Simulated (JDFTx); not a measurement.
**Geometry relaxation of MnS (part 2 of 4)**

The same run, continued: MnS (P6₃mc, 4 atoms in the cell); Kohn-Sham DFT of a periodic cell, LDA, PseudoDojo-SR-LDA-0.4.1-standard, spin-polarised (JDFTx 1.7.0 (patched build)); cutoff 1306.15 eV, 3×3×2 k-mesh, fermi-dirac of 0.05 eV, collinear spins. The structure derives from a Materials Project entry. The settings are looser than a standard set-up, so the numbers are not reference values.

Geometry of the input (Å; fractional positions):
```
3.9536  0.0000  0.0000
-1.9768  3.4239  0.0000
0.0000  0.0000  6.3425
Mn 0.6667  0.3333  0.4988
Mn 0.3333  0.6667  0.9988
S  0.3333  0.6667  0.6262
S  0.6667  0.3333  0.1262
```

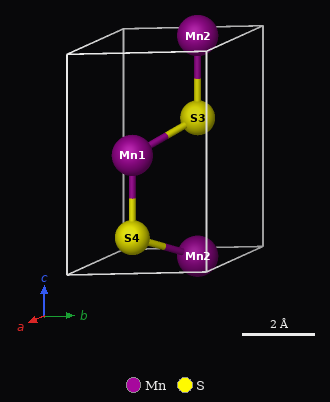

**Figure 1.** The input geometry (ball-and-stick view of the cell of the calculation, seen slightly off an axis; atoms are numbered from 1 in the order of the input). An atom can appear more than once, as a periodic image.

Output, continued:
```
LatticeMinimize: Iter:   1  F: -228.557210718390195  |grad|_K:  1.726e-02  alpha:  7.000e+00  linmin: -2.366e-01

#--- Lowdin population analysis ---
# oxidation-state Mn +0.950 +0.950
# magnetic-moments Mn +4.296 +4.296
# oxidation-state S -0.778 -0.778
# magnetic-moments S +0.248 +0.248

-------- Electronic minimization -----------
Will mix electronic density at each iteration.
	FillingsUpdate:  mu: +0.279710238  nElectrons: 42.000000  magneticMoment: [ Abs: 8.67223  Tot: +8.67215 ]
	FillingsUpdate:  mu: +0.308458280  nElectrons: 42.000000  magneticMoment: [ Abs: 9.25291  Tot: +9.25282 ]
SCF: Cycle:  0   F: -228.501677445096135   dF: -1.346e-01   |Residual|: 3.481e-01   |deigs|: 7.710e-03
	FillingsUpdate:  mu: +0.306669372  nElectrons: 42.000000  magneticMoment: [ Abs: 9.14079  Tot: +9.14078 ]
SCF: Cycle:  1   F: -228.554476492326813   dF: -5.280e-02   |Residual|: 1.172e-01   |deigs|: 5.341e-03
	FillingsUpdate:  mu: +0.310028365  nElectrons: 42.000000  magneticMoment: [ Abs: 8.96576  Tot: +8.96566 ]
[... 11 further cycles ...]
SCF: Cycle: 13   F: -228.560932951873752   dF: -9.706e-10   |Residual|: 2.921e-06   |deigs|: 1.859e-05
	FillingsUpdate:  mu: +0.308707879  nElectrons: 42.000000  magneticMoment: [ Abs: 8.68399  Tot: +8.68379 ]
SCF: Cycle: 14   F: -228.560932952116559   dF: -2.428e-10   |Residual|: 1.334e-06   |deigs|: 6.810e-06
SCF: Converged (|Delta E|<1.000000e-09 for 2 iters).

Setting wave functions to eigenvectors of Hamiltonian
# Lattice vectors:
R =
[      7.23041      -3.6152            0  ]
[            0      6.26172            0  ]
[            0            0      11.6841  ]
unit cell volume = 528.995

# Strain tensor in Cartesian coordinates:
[   -0.0322267            0            0  ]
[            0   -0.0322267            0  ]
[            0            0   -0.0251577  ]

# Stress tensor in Cartesian coordinates [Eh/a0^3]:
[  8.05953e-05            0            0  ]
[            0  8.05953e-05            0  ]
[            0            0  6.31985e-05  ]

# Ionic positions in lattice coordinates:
ion Mn   0.666666666666667   0.333333333333333   0.504096036085025 1
ion Mn   0.333333333333333   0.666666666666667   1.004096036085025 1
ion S   0.333333333333333   0.666666666666667   0.620902933914975 1
ion S   0.666666666666667   0.333333333333333   0.120902933914975 1

# Forces in Cartesian coordinates:
force Mn   0.000000000000000  -0.000000000000000  -0.001482926742451 1
force Mn   0.000000000000000   0.000000000000000  -0.001482926742451 1
force S   0.000000000000000   0.000000000000000   0.001489238348328 1
force S   0.000000000000000   0.000000000000000   0.001489238348328 1

# Energy components:
   Eewald =     -131.4409614158118700
       EH =       79.6760212182233687
     Eloc =     -237.6929632354017201
      Enl =      -12.4798465522150934
      Exc =      -42.6625714040348143
 Exc_core =       11.1910321246921889
       KE =      104.8493139336694355
-------------------------------------
     Etot =     -228.5599753308784727
       TS =        0.0009576212380759
-------------------------------------
        F =     -228.5609329521165591

LatticeMinimize: Iter:   2  F: -228.560932952116559  |grad|_K:  8.788e-03  alpha:  1.000e+00  linmin: -5.507e-01

#--- Lowdin population analysis ---
# oxidation-state Mn +0.884 +0.884
# magnetic-moments Mn +4.048 +4.048
# oxidation-state S -0.694 -0.694
# magnetic-moments S +0.214 +0.214

-------- Electronic minimization -----------
Will mix electronic density at each iteration.
	FillingsUpdate:  mu: +0.308707879  nElectrons: 42.000000  magneticMoment: [ Abs: 8.31685  Tot: +8.31666 ]
	FillingsUpdate:  mu: +0.330880488  nElectrons: 42.000000  magneticMoment: [ Abs: 8.68398  Tot: +8.68380 ]
SCF: Cycle:  0   F: -228.561735958772687   dF: -1.558e-03   |Residual|: 4.150e-02   |deigs|: 2.864e-04
	FillingsUpdate:  mu: +0.328396738  nElectrons: 42.000000  magneticMoment: [ Abs: 8.57004  Tot: +8.57004 ]
SCF: Cycle:  1   F: -228.562099890173187   dF: -3.639e-04   |Residual|: 1.963e-02   |deigs|: 3.014e-03
	FillingsUpdate:  mu: +0.329418284  nElectrons: 42.000000  magneticMoment: [ Abs: 8.43754  Tot: +8.43746 ]
[... 10 further cycles ...]
SCF: Cycle: 12   F: -228.562268285357760   dF: -8.337e-10   |Residual|: 3.070e-06   |deigs|: 2.399e-06
	FillingsUpdate:  mu: +0.328494155  nElectrons: 42.000000  magneticMoment: [ Abs: 8.12243  Tot: +8.12223 ]
SCF: Cycle: 13   F: -228.562268285552790   dF: -1.950e-10   |Residual|: 1.066e-06   |deigs|: 2.490e-06
SCF: Converged (|Delta E|<1.000000e-09 for 2 iters).

Setting wave functions to eigenvectors of Hamiltonian
# Lattice vectors:
R =
[      7.11541     -3.55771            0  ]
[            0      6.16213            0  ]
[            0            0      11.5547  ]
unit cell volume = 506.63

# Strain tensor in Cartesian coordinates:
[   -0.0476182            0            0  ]
[            0   -0.0476182            0  ]
[            0            0   -0.0359515  ]

# Stress tensor in Cartesian coordinates [Eh/a0^3]:
[  6.07568e-05            0            0  ]
[            0  6.07568e-05            0  ]
[            0            0  1.63781e-05  ]

# Ionic positions in lattice coordinates:
ion Mn   0.666666666666667   0.333333333333333   0.502889073201163 1
ion Mn   0.333333333333333   0.666666666666667   1.002889073201163 1
ion S   0.333333333333333   0.666666666666667   0.622109896798837 1
ion S   0.666666666666667   0.333333333333333   0.122109896798837 1

# Forces in Cartesian coordinates:
force Mn  -0.000000000000000   0.000000000000000  -0.000439776447532 1
force Mn   0.000000000000000  -0.000000000000000  -0.000439776447532 1
force S  -0.000000000000000  -0.000000000000000   0.000437138523522 1
force S  -0.000000000000000  -0.000000000000000   0.000437138523523 1

# Energy components:
   Eewald =     -133.3533804253146968
       EH =       78.5651240276100111
     Eloc =     -234.6933643521437318
      Enl =      -12.4267746979736664
      Exc =      -42.6726931518049994
 Exc_core =       11.1910320809991717
       KE =      104.8292108950811752
-------------------------------------
     Etot =     -228.5608456235466974
       TS =        0.0014226620060970
-------------------------------------
        F =     -228.5622682855527898

LatticeMinimize: Iter:   3  F: -228.562268285552790  |grad|_K:  5.388e-03  alpha:  1.000e+00  linmin: -6.551e-01

#--- Lowdin population analysis ---
# oxidation-state Mn +0.825 +0.825
# magnetic-moments Mn +3.808 +3.808
# oxidation-state S -0.622 -0.622
# magnetic-moments S +0.178 +0.178

-------- Electronic minimization -----------
Will mix electronic density at each iteration.
	FillingsUpdate:  mu: +0.328494155  nElectrons: 42.000000  magneticMoment: [ Abs: 7.77538  Tot: +7.77520 ]
	FillingsUpdate:  mu: +0.350303008  nElectrons: 42.000000  magneticMoment: [ Abs: 8.12242  Tot: +8.12223 ]
SCF: Cycle:  0   F: -228.562638830545268   dF: -2.050e-03   |Residual|: 5.738e-02   |deigs|: 2.869e-04
	FillingsUpdate:  mu: +0.346933523  nElectrons: 42.000000  magneticMoment: [ Abs: 7.94925  Tot: +7.94925 ]
SCF: Cycle:  1   F: -228.562990201242314   dF: -3.514e-04   |Residual|: 1.852e-02   |deigs|: 2.963e-03
	FillingsUpdate:  mu: +0.347373932  nElectrons: 42.000000  magneticMoment: [ Abs: 7.80399  Tot: +7.80389 ]
[... 9 further cycles ...]
SCF: Cycle: 11   F: -228.563086878090701   dF: -5.232e-10   |Residual|: 2.493e-06   |deigs|: 4.635e-07
	FillingsUpdate:  mu: +0.346391416  nElectrons: 42.000000  magneticMoment: [ Abs: 7.65628  Tot: +7.65599 ]
SCF: Cycle: 12   F: -228.563086878343569   dF: -2.529e-10   |Residual|: 1.295e-06   |deigs|: 8.496e-07
SCF: Converged (|Delta E|<1.000000e-09 for 2 iters).

Setting wave functions to eigenvectors of Hamiltonian
# Lattice vectors:
R =
[      6.97783     -3.48891            0  ]
[            0      6.04298            0  ]
[            0            0      11.5015  ]
unit cell volume = 484.984

# Strain tensor in Cartesian coordinates:
[   -0.0660337            0            0  ]
[            0   -0.0660337            0  ]
[            0            0   -0.0403899  ]

# Stress tensor in Cartesian coordinates [Eh/a0^3]:
[ -2.87746e-05            0            0  ]
[            0 -2.87746e-05            0  ]
[            0            0  1.38278e-05  ]

# Ionic positions in lattice coordinates:
ion Mn   0.666666666666667   0.333333333333333   0.502442000353503 1
ion Mn   0.333333333333333   0.666666666666667   1.002442000353503 1
ion S   0.333333333333333   0.666666666666667   0.622556969646497 1
ion S   0.666666666666667   0.333333333333333   0.122556969646497 1

# Forces in Cartesian coordinates:
force Mn  -0.000000000000000  -0.000000000000000  -0.004134886633706 1
force Mn   0.000000000000000   0.000000000000000  -0.004134886633706 1
force S  -0.000000000000000  -0.000000000000000   0.004131051004614 1
force S   0.000000000000000   0.000000000000000   0.004131051004613 1

# Energy components:
   Eewald =     -135.3076838604570469
       EH =       77.4311542463113085
     Eloc =     -231.6384282581895206
      Enl =      -12.3698240686091587
      Exc =      -42.6929035979701936
 Exc_core =       11.1910321045597190
       KE =      104.8248966472979191
-------------------------------------
     Etot =     -228.5617567870569360
       TS =        0.0013300912866365
-------------------------------------
        F =     -228.5630868783435687

LatticeMinimize: Iter:   4  F: -228.563086878343569  |grad|_K:  8.636e-03  alpha:  1.000e+00  linmin:  6.381e-01

#--- Lowdin population analysis ---
# oxidation-state Mn +0.773 +0.773
# magnetic-moments Mn +3.597 +3.597
# oxidation-state S -0.557 -0.557
# magnetic-moments S +0.160 +0.160

-------- Electronic minimization -----------
Will mix electronic density at each iteration.
	FillingsUpdate:  mu: +0.346391416  nElectrons: 42.000000  magneticMoment: [ Abs: 7.57297  Tot: +7.57268 ]
	FillingsUpdate:  mu: +0.349084905  nElectrons: 42.000000  magneticMoment: [ Abs: 7.65628  Tot: +7.65599 ]
SCF: Cycle:  0   F: -228.444363695201162   dF: -2.510e-01   |Residual|: 4.833e-01   |deigs|: 1.467e-02
	FillingsUpdate:  mu: +0.348313223  nElectrons: 42.000000  magneticMoment: [ Abs: 7.57517  Tot: +7.56962 ]
SCF: Cycle:  1   F: -228.551037396495474   dF: -1.067e-01   |Residual|: 1.591e-01   |deigs|: 4.284e-03
	FillingsUpdate:  mu: +0.350173881  nElectrons: 42.000000  magneticMoment: [ Abs: 7.54617  Tot: +7.54596 ]
[... 12 further cycles ...]
SCF: Cycle: 14   F: -228.563286167612745   dF: -2.779e-10   |Residual|: 3.003e-06   |deigs|: 4.131e-08
	FillingsUpdate:  mu: +0.349805022  nElectrons: 42.000000  magneticMoment: [ Abs: 7.56825  Tot: +7.56792 ]
SCF: Cycle: 15   F: -228.563286167728478   dF: -1.157e-10   |Residual|: 3.203e-06   |deigs|: 2.488e-08
SCF: Converged (|Delta E|<1.000000e-09 for 2 iters).

Setting wave functions to eigenvectors of Hamiltonian
# Lattice vectors:
R =
[      6.94293     -3.47147            0  ]
[            0      6.01276            0  ]
[            0            0       11.491  ]
unit cell volume = 479.707

# Strain tensor in Cartesian coordinates:
[   -0.0707045            0            0  ]
[            0   -0.0707045            0  ]
[            0            0    -0.041266  ]

# Stress tensor in Cartesian coordinates [Eh/a0^3]:
[ -2.97127e-05            0            0  ]
[            0 -2.97127e-05            0  ]
[            0            0 -4.89419e-05  ]

# Ionic positions in lattice coordinates:
ion Mn   0.666666666666667   0.333333333333333   0.499194377082773 1
ion Mn   0.333333333333333   0.666666666666667   0.999194377082773 1
ion S   0.333333333333333   0.666666666666667   0.625804592917227 1
ion S   0.666666666666667   0.333333333333333   0.125804592917227 1

# Forces in Cartesian coordinates:
force Mn   0.000000000000000  -0.000000000000000  -0.000585236240201 1
force Mn   0.000000000000000  -0.000000000000000  -0.000585236240201 1
force S  -0.000000000000000   0.000000000000000   0.000589736057991 1
force S   0.000000000000000  -0.000000000000000   0.000589736057991 1

# Energy components:
   Eewald =     -135.8342485654032146
       EH =       77.1201818918027016
     Eloc =     -230.8112913990930508
      Enl =      -12.3564385329335931
      Exc =      -42.6995996172434857
 Exc_core =       11.1910320400711480
       KE =      104.8286041601163419
-------------------------------------
     Etot =     -228.5617600226831314
       TS =        0.0015261450453462
-------------------------------------
        F =     -228.5632861677284779

LatticeMinimize: Iter:   5  F: -228.563286167728478  |grad|_K:  3.893e-03  alpha:  1.000e+00  linmin:  3.280e-02

#--- Lowdin population analysis ---
# oxidation-state Mn +0.763 +0.763
# magnetic-moments Mn +3.555 +3.555
# oxidation-state S -0.543 -0.543
# magnetic-moments S +0.157 +0.157

-------- Electronic minimization -----------
Will mix electronic density at each iteration.
	FillingsUpdate:  mu: +0.349805022  nElectrons: 42.000000  magneticMoment: [ Abs: 7.61792  Tot: +7.61758 ]
	FillingsUpdate:  mu: +0.346529557  nElectrons: 42.000000  magneticMoment: [ Abs: 7.56825  Tot: +7.56792 ]
SCF: Cycle:  0   F: -228.563385455517363   dF: -8.078e-05   |Residual|: 4.894e-03   |deigs|: 2.470e-05
	FillingsUpdate:  mu: +0.346816297  nElectrons: 42.000000  magneticMoment: [ Abs: 7.57789  Tot: +7.57750 ]
SCF: Cycle:  1   F: -228.563390907210646   dF: -5.452e-06   |Residual|: 1.894e-03   |deigs|: 2.899e-04
	FillingsUpdate:  mu: +0.346717088  nElectrons: 42.000000  magneticMoment: [ Abs: 7.58859  Tot: +7.58812 ]
[... 7 further cycles ...]
SCF: Cycle:  9   F: -228.563392607242491   dF: -2.804e-10   |Residual|: 1.747e-06   |deigs|: 4.109e-07
	FillingsUpdate:  mu: +0.346838147  nElectrons: 42.000000  magneticMoment: [ Abs: 7.60461  Tot: +7.60426 ]
SCF: Cycle: 10   F: -228.563392607451789   dF: -2.093e-10   |Residual|: 1.414e-06   |deigs|: 5.973e-08
SCF: Converged (|Delta E|<1.000000e-09 for 2 iters).

Setting wave functions to eigenvectors of Hamiltonian
# Lattice vectors:
R =
[      6.95287     -3.47643            0  ]
[            0      6.02136            0  ]
[            0            0      11.5334  ]
unit cell volume = 482.855

# Strain tensor in Cartesian coordinates:
[   -0.0693744            0            0  ]
[            0   -0.0693744            0  ]
[            0            0   -0.0377313  ]

# Stress tensor in Cartesian coordinates [Eh/a0^3]:
[  -1.4028e-05            0            0  ]
[            0  -1.4028e-05            0  ]
[            0            0 -2.80625e-05  ]

# Ionic positions in lattice coordinates:
ion Mn   0.666666666666667   0.333333333333333   0.498687756619102 1
ion Mn   0.333333333333333   0.666666666666667   0.998687756619102 1
ion S   0.333333333333333   0.666666666666667   0.626311213380898 1
ion S   0.666666666666667   0.333333333333333   0.126311213380898 1

# Forces in Cartesian coordinates:
force Mn  -0.000000000000000   0.000000000000000  -0.000079966711926 1
force Mn   0.000000000000000   0.000000000000000  -0.000079966711926 1
force S   0.000000000000000   0.000000000000000   0.000081726491585 1
force S  -0.000000000000000   0.000000000000000   0.000081726491585 1

# Energy components:
   Eewald =     -135.5440276294705484
       EH =       77.2844517650278675
     Eloc =     -231.2571016455178778
      Enl =      -12.3635730757937399
      Exc =      -42.6939319290571433
 Exc_core =       11.1910320440211031
       KE =      104.8211815392538853
-------------------------------------
     Etot =     -228.5619689315365122
       TS =        0.0014236759152694
-------------------------------------
        F =     -228.5633926074517888

LatticeMinimize: Iter:   6  F: -228.563392607451789  |grad|_K:  1.997e-03  alpha:  1.000e+00  linmin: -3.467e-01

#--- Lowdin population analysis ---
# oxidation-state Mn +0.768 +0.768
# magnetic-moments Mn +3.575 +3.575
# oxidation-state S -0.550 -0.550
# magnetic-moments S +0.156 +0.156

-------- Electronic minimization -----------
Will mix electronic density at each iteration.
	FillingsUpdate:  mu: +0.346838147  nElectrons: 42.000000  magneticMoment: [ Abs: 7.65612  Tot: +7.65577 ]
	FillingsUpdate:  mu: +0.343645763  nElectrons: 42.000000  magneticMoment: [ Abs: 7.60461  Tot: +7.60426 ]
SCF: Cycle:  0   F: -228.563422665502998   dF: -2.825e-05   |Residual|: 4.300e-03   |deigs|: 6.551e-06
	FillingsUpdate:  mu: +0.343968420  nElectrons: 42.000000  magneticMoment: [ Abs: 7.61381  Tot: +7.61341 ]
SCF: Cycle:  1   F: -228.563427176000488   dF: -4.510e-06   |Residual|: 1.567e-03   |deigs|: 3.071e-04
	FillingsUpdate:  mu: +0.343848335  nElectrons: 42.000000  magneticMoment: [ Abs: 7.62181  Tot: +7.62135 ]
[... 5 further cycles ...]
SCF: Cycle:  7   F: -228.563428515465120   dF: -6.525e-10   |Residual|: 3.429e-06   |deigs|: 4.160e-07
	FillingsUpdate:  mu: +0.343946973  nElectrons: 42.000000  magneticMoment: [ Abs: 7.63262  Tot: +7.63226 ]
SCF: Cycle:  8   F: -228.563428515894060   dF: -4.289e-10   |Residual|: 3.009e-06   |deigs|: 1.055e-07
SCF: Converged (|Delta E|<1.000000e-09 for 2 iters).

Setting wave functions to eigenvectors of Hamiltonian
# Lattice vectors:
R =
[      6.96435     -3.48218            0  ]
[            0       6.0313            0  ]
[            0            0      11.5733  ]
unit cell volume = 486.125

# Strain tensor in Cartesian coordinates:
[   -0.0678376            0            0  ]
[            0   -0.0678376            0  ]
[            0            0   -0.0344048  ]

# Stress tensor in Cartesian coordinates [Eh/a0^3]:
[  6.28027e-07            0            0  ]
[            0  6.28027e-07            0  ]
[            0            0 -1.26151e-06  ]

# Ionic positions in lattice coordinates:
ion Mn   0.666666666666667   0.333333333333333   0.498628067005879 1
ion Mn   0.333333333333333   0.666666666666667   0.998628067005879 1
ion S   0.333333333333333   0.666666666666667   0.626370902994121 1
ion S   0.666666666666667   0.333333333333333   0.126370902994121 1

# Forces in Cartesian coordinates:
force Mn   0.000000000000000  -0.000000000000000  -0.000205444386268 1
force Mn  -0.000000000000000   0.000000000000000  -0.000205444386268 1
force S  -0.000000000000000   0.000000000000000   0.000206169383172 1
force S   0.000000000000000  -0.000000000000000   0.000206169383172 1

# Energy components:
   Eewald =     -135.2409522746445987
       EH =       77.4575105524761796
     Eloc =     -231.7239230530676934
      Enl =      -12.3707163073413380
      Exc =      -42.6876700126191295
 Exc_core =       11.1910320396218115
       KE =      104.8126573043528680
-------------------------------------
     Etot =     -228.5620617512219610
       TS =        0.0013667646721043
-------------------------------------
        F =     -228.5634285158940600

LatticeMinimize: Iter:   7  F: -228.563428515894060  |grad|_K:  4.213e-04  alpha:  1.000e+00  linmin: -4.466e-01

#--- Lowdin population analysis ---
# oxidation-state Mn +0.772 +0.772
# magnetic-moments Mn +3.592 +3.592
# oxidation-state S -0.556 -0.556
# magnetic-moments S +0.154 +0.154
```

Command: `jdftx -c 2 -i MnS.in -o MnS.out`.
